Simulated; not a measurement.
## Run report: AlGaAs₂, single-point calculation

AlGaAs₂ (P-4m2, 12 atoms in the cell), computed with DFT, PBE, plane waves, PAW, no spin polarisation.

The structure derives from an entry of the Crystallography Open Database. Figures and captions count atoms from 1; the log counts them from 0 in places.

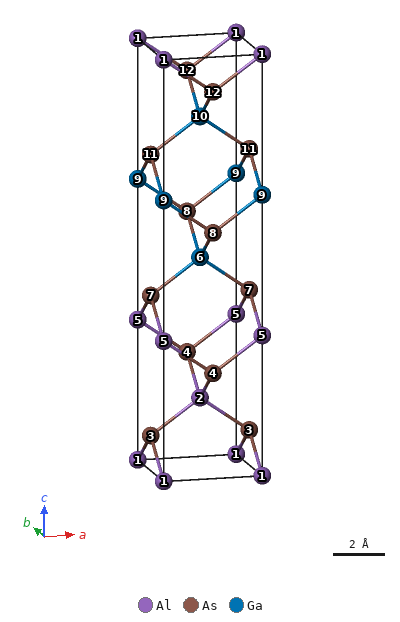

*The input geometry (ball-and-stick view of the cell of the calculation, seen slightly off an axis; atoms are numbered from 1 in the order of the input).*

Near neighbours in the crystal (not all of them lie inside the picture): Al has 4 As at 2.48 Å; As has 4 Al at 2.48 Å; Ga has 4 As at 2.49 Å; As has 2 Al at 2.48 Å and 2 Ga at 2.49 Å; As has 4 Ga at 2.49 Å.

**The input**
```yaml
crystal:
  lattice:
    - [4.0580612772, 0.0, 0.0]
    - [0.0, 4.0580612772, 0.0]
    - [0.0, 0.0, 17.1968000986]
  atoms:
    - { symbol: Al, position: [0.0, 0.0, 0.0003992534] }
    - { symbol: Al, position: [0.5, 0.5, 0.1666666667] }
    - { symbol: As, position: [0.0, 0.5, 0.0835221801] }
    - { symbol: As, position: [0.5, 0.0, 0.2498111532] }
    - { symbol: Al, position: [0.0, 0.0, 0.3329340799] }
    - { symbol: Ga, position: [0.5, 0.5, 0.4996135851] }
    - { symbol: As, position: [0.0, 0.5, 0.4157652781] }
    - { symbol: As, position: [0.5, 0.0, 0.583155781] }
    - { symbol: Ga, position: [0.0, 0.0, 0.6666666667] }
    - { symbol: Ga, position: [0.5, 0.5, 0.8337197482] }
    - { symbol: As, position: [0.0, 0.5, 0.7501775524] }
    - { symbol: As, position: [0.5, 0.0, 0.9175680553] }
basis:
  ecutwfc: 420
kpoints:
  mp_grid: { grid: [8, 8, 2] }
hamiltonian:
  xc: pbe
scf:
  occupations: { method: gaussian, width: 0.1 }
  mixing: { preconditioner: local_kerker }
  n_extra_bands: 2
output:
  forces: true
  eigenvalues: true
  stress: true
```

Hardware: 2 threads of Arm Neoverse N1, 54 GiB of memory available, shared host.

Launch command:
```bash
dft run input.yaml --threads 2 --pin off --max-ram 5120MiB --backend cpu --events-out ev --progress --plain --runs-dir out
```

**The program's output**
```
scf.n_extra_bands = 2 over 69 filled bands (N_el = 138.0): the run solves 71 bands
Engine: dft, aarch64-unknown-linux-gnu
Pseudopotentials: kind: paw
Pseudopotential: Al, paw, valence charge 3, recommended cutoff 420 eV (normal), Al.paw
Pseudopotential: As, paw, valence charge 15, recommended cutoff 420 eV (normal), As.paw
Pseudopotential: Ga, paw, valence charge 13, recommended cutoff 420 eV (normal), Ga.paw
Functional definition: PBE
  parameter kappa = 0.804
  parameter beta = 0.06672455060314922
  exchange = pbe_x(kappa = kappa, mu = beta*pi^2/3)
  correlation = pbe_c(beta = beta)
Crystal: 12 atoms, lattice volume = 283.195 Å³
Basis set: ecut = 420 eV, 5561 PW (Γ), exchange–correlation on 60×60×240 points (8 copies of the dense FFT grid, shifted against one another)
Bands: 71, of which v1, the nominal top of the filled ones, is band 69 counted from 1 (68 counted from 0)
Symmetry: 8 space group operations
Space group: P-4m2 (ITA 115), of the structure as read, at distance tolerance 6.6e-5 Å
k-points: 30 of 128
Non-local potential: Al, projectors of the file, l = 0: 2, l = 1: 2, l = 2: 1
Non-local potential: As, projectors of the file, l = 0: 2, l = 1: 2, l = 2: 3, l = 3: 1
Non-local potential: Ga, projectors of the file, l = 0: 2, l = 1: 2, l = 2: 3, l = 3: 1
PAW form: soft (Blöchl's): semilocal exchange-correlation on the pseudo side does not see the compensation charge
PAW one-centre angular grid: Al, 110 points (default); XC on 64 Gauss nodes
PAW one-centre angular grid: As, 590 points (default); XC on 64 Gauss nodes
PAW one-centre angular grid: Ga, 590 points (default); XC on 64 Gauss nodes
Initial density: superposition of atomic densities (neutral atoms: chi_scale 0, normalization atom), corrected by the library's trained network
Initial wavefunctions: pseudopotential atomic-orbital guess
Functional: x = pbe(κ = 0.804, μ = 0.2195149727645171), c = pbe(β = 0.06672455060314922)
SCF iter   1: F=—  HF=-42103.414138 eV  |F-HF|=—  |Δ(HF+E_count)|=         —  Δρ=1.79e-3  dr2=2.24e-2  ethr=1.77e-3  ⟨swp⟩=5.5  Hψ=8129  notcnv=0
SCF iter   2: F=—  HF=-42103.407116 eV  |F-HF|=—  |Δ(HF+E_count)|=   7.02e-3  Δρ=1.04e-3  dr2=7.45e-3  ethr=1.63e-5  ⟨swp⟩=2.4  Hψ=3548  notcnv=0
SCF iter   3: F=—  HF=-42103.406129 eV  |F-HF|=—  |Δ(HF+E_count)|=   9.87e-4  Δρ=5.19e-4  dr2=1.51e-3  ethr=5.40e-6  ⟨swp⟩=2.0  Hψ=2531  notcnv=0
SCF iter   4: F=—  HF=-42103.405954 eV  |F-HF|=—  |Δ(HF+E_count)|=   1.75e-4  Δρ=9.84e-5  dr2=9.27e-5  ethr=1.10e-6  ⟨swp⟩=3.0  Hψ=3814  notcnv=0
SCF iter   5: F=—  HF=-42103.406104 eV  |F-HF|=—  |Δ(HF+E_count)|=   1.50e-4  Δρ=6.31e-5  dr2=1.11e-5  ethr=6.72e-8  ⟨swp⟩=2.0  Hψ=3900  notcnv=0
SCF iter   6: F=—  HF=-42103.406103 eV  |F-HF|=—  |Δ(HF+E_count)|=   9.30e-7  Δρ=1.58e-5  dr2=2.75e-6  ethr=8.07e-9  ⟨swp⟩=2.0  Hψ=3896  notcnv=0
SCF iter   7: F=—  HF=-42103.406103 eV  |F-HF|=—  |Δ(HF+E_count)|=   4.15e-7  Δρ=6.28e-6  dr2=5.42e-7  ethr=2.00e-9  ⟨swp⟩=2.0  Hψ=3299  notcnv=0
SCF iter   8: F=-42103.406103 eV  HF=-42103.406103 eV  |F-HF|=2.83e-8  |Δ(HF+E_count)|=   5.92e-9  Δρ=2.36e-6  dr2=3.00e-8  ethr=7.25e-11  ⟨swp⟩=3.0  Hψ=8403  notcnv=0
SCF 1 converged in 8 iterations: F = -42103.406103 eV  dr2 = 3.00e-8
  greatest PAW one-centre occupation: 0.999 electrons in one spin orbital (limit 2), on the As atom at site 10 (counted from 0), in its partial waves of l = 2
```

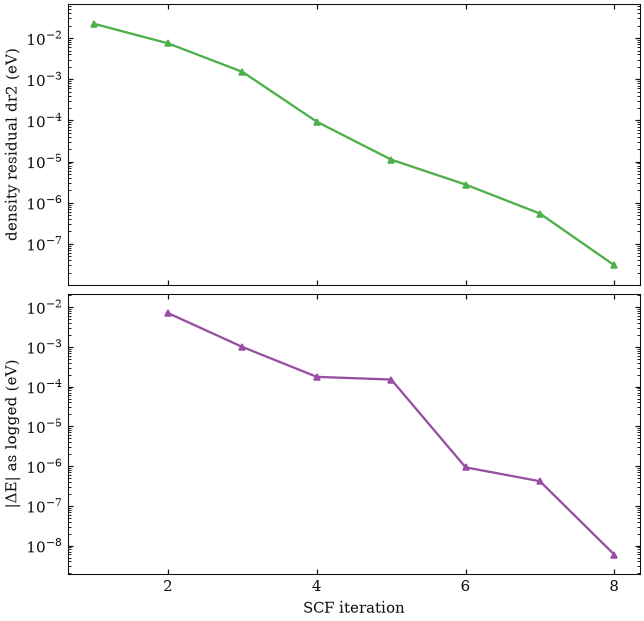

*Convergence of the self-consistent field: density residual dr2 and size of the energy change against the SCF iteration.*

The residual falls at every step.

```
SCF converged after 8 iterations
Free energy (F): -42103.406103 eV
Harris-Foulkes:  -42103.406103 eV  (|F-HF|=2.83e-8)
Internal energy: -42103.406103 eV  (E = F + TS)
E sigma→0 (E₀):  -42103.406103 eV
Fermi energy:    7.235888 eV
--- Per-component energies (eV) ---
  E_band       = -1816.752466
  E_kinetic    = 1031.860907
  E_local      = -22214.177533  (includes V_loc(G=0)·N_el)
  E_nonlocal   = -2717.183214
  E_hartree    = 11336.733884
  E_xc         = -799.325671
  E_vxc        = -733.284955  (∫ρ·V_xc dr)
  E_paw        = -18382.682215  (= ΣΔE_a)
  E_vpaw       = 142.563862  (= ΣTr[D̂ρ^β])
  E_aug_tail   = -0.000328  (compensation charges beyond the density's cutoff)
  E_ewald      = -10358.631932
  E_smearing   = -0.000000  (= −TS)
  E_closure    = -0.000000  (closes the sum)
  Σ components = -42103.406103   (vs F -42103.406103, Δ=0.00e0)
--- Forces (eV/Å), atoms counted from 1 ---
  atom   1  Al     0.00000000     0.00000000    -0.00027731
  atom   2  Al    -0.00000000     0.00000000     0.00000000
  atom   3  As    -0.00000000     0.00000000     0.00049671
  atom   4  As    -0.00000000     0.00000000    -0.00049671
  atom   5  Al     0.00000000     0.00000000     0.00027731
  atom   6  Ga     0.00000000     0.00000000     0.00056973
  atom   7  As     0.00000000     0.00000000    -0.00023153
  atom   8  As     0.00000000     0.00000000    -0.00061686
  atom   9  Ga    -0.00000000     0.00000000     0.00000000
  atom  10  Ga    -0.00000000     0.00000000    -0.00056973
  atom  11  As     0.00000000     0.00000000     0.00061686
  atom  12  As     0.00000000     0.00000000     0.00023153
  max |Σ_I F_I| component: 1.81e-24 eV/Å
--- Stress (GPa, compression-positive) ---
        0.000155       0.000000       0.000000
        0.000000       0.000155       0.000000
        0.000000       0.000000       0.002756
  P = ⅓ Tr σ = 0.0010 GPa (0.010 kbar)
--- Band table (eV; the first three rows and the last of 30) ---
  k-point 0: bands = ["-28.1018", "-28.1015", "-28.1011", "-28.1011", "-28.1003", "-28.1003", "-28.0936", "-28.0934", "-28.0930", "-28.0926", "-27.9658", "-27.9658", "-27.9651", "-27.9651", "-27.9443", "-27.9443", "-27.9410", "-27.9410", "-27.9346", "-27.9346", "-27.8331", "-27.8328", "-27.8326", "-27.8326", "-27.8317", "-27.8317", "-27.8241", "-27.8239", "-27.8230", "-27.8227", "-7.8126", "-7.7882", "-7.7440", "-7.7253", "-7.7253", "-7.7169", "-7.7169", "-7.6908", "-7.6908", "-7.6829", "-7.6796", "-7.6651", "-7.6643", "-7.6594", "-7.6462", "-5.3087", "-4.9019", "-4.8547", "-3.9301", "-3.9261", "-3.1879", "0.7188", "2.0005", "2.1408", "4.3719", "4.4276", "4.4591", "4.4591", "4.8534", "4.8534", "4.8653", "4.8653", "5.8897", "5.8897", "5.9288", "5.9288", "6.7669", "6.7929", "6.7929", "7.6704", "8.2170"]
  k-point 1: bands = ["-28.1018", "-28.1015", "-28.1011", "-28.1011", "-28.1003", "-28.1003", "-28.0936", "-28.0934", "-28.0930", "-28.0926", "-27.9658", "-27.9658", "-27.9651", "-27.9651", "-27.9443", "-27.9443", "-27.9410", "-27.9410", "-27.9346", "-27.9346", "-27.8331", "-27.8328", "-27.8326", "-27.8326", "-27.8317", "-27.8317", "-27.8241", "-27.8239", "-27.8230", "-27.8227", "-7.8126", "-7.7882", "-7.7440", "-7.7253", "-7.7253", "-7.7169", "-7.7169", "-7.6908", "-7.6908", "-7.6829", "-7.6796", "-7.6651", "-7.6643", "-7.6594", "-7.6462", "-5.2780", "-5.0829", "-4.4955", "-4.4144", "-3.4805", "-3.3638", "0.8658", "1.4340", "3.0343", "3.2979", "4.5397", "4.5397", "4.5841", "4.5841", "5.2981", "5.2981", "5.3569", "5.3569", "5.4938", "5.9596", "6.3730", "6.3730", "6.6283", "6.6283", "8.1538", "8.4943"]
  k-point 2: bands = ["-28.1017", "-28.1014", "-28.1011", "-28.1011", "-28.1004", "-28.1004", "-28.0936", "-28.0934", "-28.0930", "-28.0927", "-27.9659", "-27.9658", "-27.9650", "-27.9649", "-27.9444", "-27.9444", "-27.9411", "-27.9410", "-27.9346", "-27.9345", "-27.8330", "-27.8327", "-27.8326", "-27.8325", "-27.8318", "-27.8317", "-27.8241", "-27.8238", "-27.8231", "-27.8227", "-7.8102", "-7.7869", "-7.7445", "-7.7313", "-7.7242", "-7.7185", "-7.7170", "-7.6945", "-7.6922", "-7.6806", "-7.6780", "-7.6660", "-7.6647", "-7.6584", "-7.6471", "-5.1995", "-4.8053", "-4.7622", "-3.8722", "-3.8700", "-3.1810", "0.7536", "1.8558", "2.0236", "3.7893", "3.8377", "3.9615", "4.5467", "4.5530", "4.5556", "4.9366", "4.9489", "5.4741", "5.9200", "5.9596", "5.9953", "6.0577", "6.4592", "6.7473", "8.4694", "8.5889"]
  k-point 29: bands = ["-28.1016", "-28.1015", "-28.1007", "-28.1003", "-28.0999", "-28.0999", "-28.0934", "-28.0934", "-28.0927", "-28.0927", "-27.9661", "-27.9661", "-27.9637", "-27.9637", "-27.9449", "-27.9449", "-27.9413", "-27.9413", "-27.9335", "-27.9335", "-27.8332", "-27.8328", "-27.8319", "-27.8319", "-27.8311", "-27.8311", "-27.8236", "-27.8236", "-27.8231", "-27.8231", "-7.8195", "-7.8195", "-7.7659", "-7.7659", "-7.6967", "-7.6953", "-7.6935", "-7.6935", "-7.6865", "-7.6853", "-7.6752", "-7.6742", "-7.6668", "-7.6561", "-7.6463", "-3.2634", "-3.2634", "-3.1695", "-3.1695", "-3.0906", "-3.0906", "0.4225", "0.4639", "0.5005", "1.3266", "1.4004", "1.4987", "3.5647", "3.6158", "3.8586", "3.8586", "4.2099", "4.2264", "4.2283", "4.2460", "4.2827", "4.2827", "4.2942", "4.2942", "8.6277", "8.6277"]
```

**Results in brief**

| quantity | value |
| --- | --- |
| outcome | converged |
| space group (tolerance 0.01 Å) | P-4m2 (115) |
| electrons treated | 138 |
| free energy | −42103.4061 eV |
| Fermi energy | 7.236 eV |
| gap on the k-point mesh | 0.88 eV |
| pressure | 0.00 GPa |
| largest force (length of the vector) | 0.001 eV/Å |
| wall time | 59 s (CPU time 2 min) |
| peak memory | 0.83 GiB |

**Notes**

Settings chosen away from the usual ones: scf.mixing.preconditioner set to local_kerker; scf.n_extra_bands set to 2.
